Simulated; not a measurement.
A periodic structure is given below.

```xyz
4
Lattice="4.4400 0.0000 0.0000 0.0000 4.4400 0.0000 0.0000 0.0000 4.5288" Properties=species:S:1:pos:R:3 pbc="T T T"
Hf    0.0000    0.0000    0.0000
Hf    2.2200    2.2200    0.0000
Hf    2.2200    0.0000    2.2644
Hf    0.0000    2.2200    2.2644
```

Q: Work out the structure from the coordinates.

A: The element is hafnium. Strictly the space group is I4/mmm (No. 139, within 0.01 Å). It is a distorted form of a face-centred cubic structure, space group Fm-3m (No. 225) within 0.25 Å: face-centred cubic (Cu type). The cell holds four atoms. Hf is linked to twelve Hf in a cuboctahedral arrangement at 3.14 to 3.17 Å. The bonds build a three-dimensional framework.

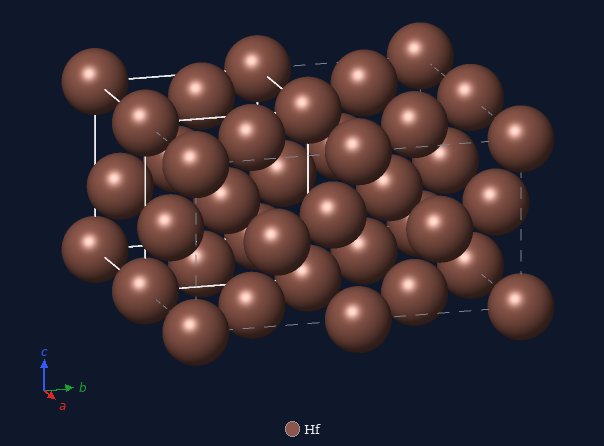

The image is a spheres-only drawing of a crystal, viewed slightly off an axis. The structure is repeated 2×2×1 times; solid lines mark one drawn cell (a repeat of the simulation cell).

Provenance: a structure as deposited in the Crystallography Open Database. The cell was then strained or its atoms displaced on purpose. The program was used for an electronic-structure calculation on it.

At this level of theory the cell isn't at rest (stretched, at -7 GPa), so its distances can differ from those at equilibrium, the more so the softer the solid.

Cost: the run behind this took 5.2 s on one thread of Arm Neoverse V1, with a peak memory of 0.39 GiB. Launch command: `dft run input.yaml --threads 1 --pin off --max-ram 3072MiB --backend cpu --events-out ev --progress --plain --runs-dir out`. The host was shared, and the program was a development build.
